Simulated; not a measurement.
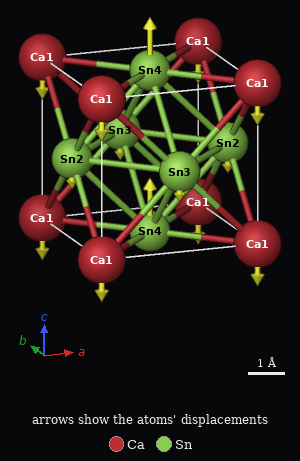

The lowest optical mode of solid CaSn$_{3}$, space group Pm-3m (No. 221), at the zone centre. The yellow arrows give the relative displacements of the atoms. The picture is a ball-and-stick view of the cell of the calculation, seen slightly off an axis.

Computed with DFT PBEsol, scalar-relativistic, plane waves, PAW. Set-up: plane-wave cutoff 420 eV; k-point mesh 10 × 10 × 10; occupations fermi dirac; smearing width 0.15 eV; no spin polarisation.

The frequencies depend somewhat on the k-mesh and the smearing.

> Is this crystal at a minimum with respect to the drawn distortion?

Yes: this softest mode has a real frequency, and so have all others here. That speaks for this wave vector alone: the rest of the zone wasn't checked in this run. This is the T₁u mode (triply degenerate; one member of the set is drawn) at 42 cm⁻¹, the lowest optical level, infrared-active by symmetry. All motion is along c; the kinetic energy is shared as Sn 91 %, Ca 9 %. The crystal is a metal, so free carriers screen the infrared response.

Cost: the PBEsol phonon run behind this took 4 min of wall time on one thread of Intel Xeon Platinum 8375C (Ice Lake), with a peak memory of 2.5 GiB. The command was `dft run input.yaml --threads 1 --pin off --max-ram 4096MiB --backend cpu --events-out ev --progress --plain --runs-dir out`. The host was shared with other jobs. The program was a development build.
